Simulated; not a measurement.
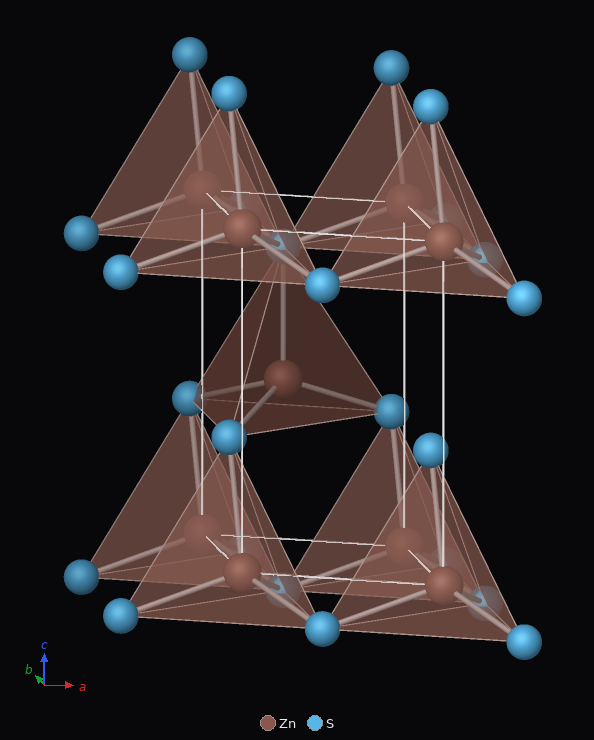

Shown here is a polyhedral view of the crystal, taken slightly off an axis. The parallelepiped is the unit cell. Some atoms of the next cells are drawn as well.

ZnS, a = 3.81 Å, b = 3.81 Å, c = 6.23 Å, α = 90.00°, β = 90.00°, γ = 120.00°.

Electronic-structure method: unnamed code, DFT LDA, scalar-relativistic, plane waves, PAW. Parameters: plane-wave cutoff 420 eV, Brillouin-zone sampling on a 12×12×6 mesh, Gaussian smearing of 0.05 eV, no spin polarisation.

Metal or not?

Answer. A semiconductor at this level, with a gap of 1.94 eV on the k-mesh (the true edges may lie between mesh points, so the gap can be somewhat smaller).

Give the pressure and its sign.

Answer. The computed pressure is -2.3 GPa (stretched: it would shrink). The stress isn't hydrostatic: its largest component is 4.4 GPa in size.

The structure comes from a structure as deposited in the Crystallography Open Database. The cell was then strained or its atoms displaced on purpose. The program was used for an electronic-structure calculation on it.

At this level of theory the cell isn't at rest (force components up to 1.4 eV/Å), so its distances can differ from those at equilibrium, the more so the softer the solid.

Time and hardware: the LDA single point behind this (4 atoms in its input) took 1.7 min (wall time) on one thread of Arm Neoverse V2, with a peak memory of 0.77 GiB. The command was `dft run input.yaml --threads 1 --pin off --max-ram 2560MiB --backend cpu --events-out ev --progress --plain --runs-dir out`. The host was shared, and the program was a development build.
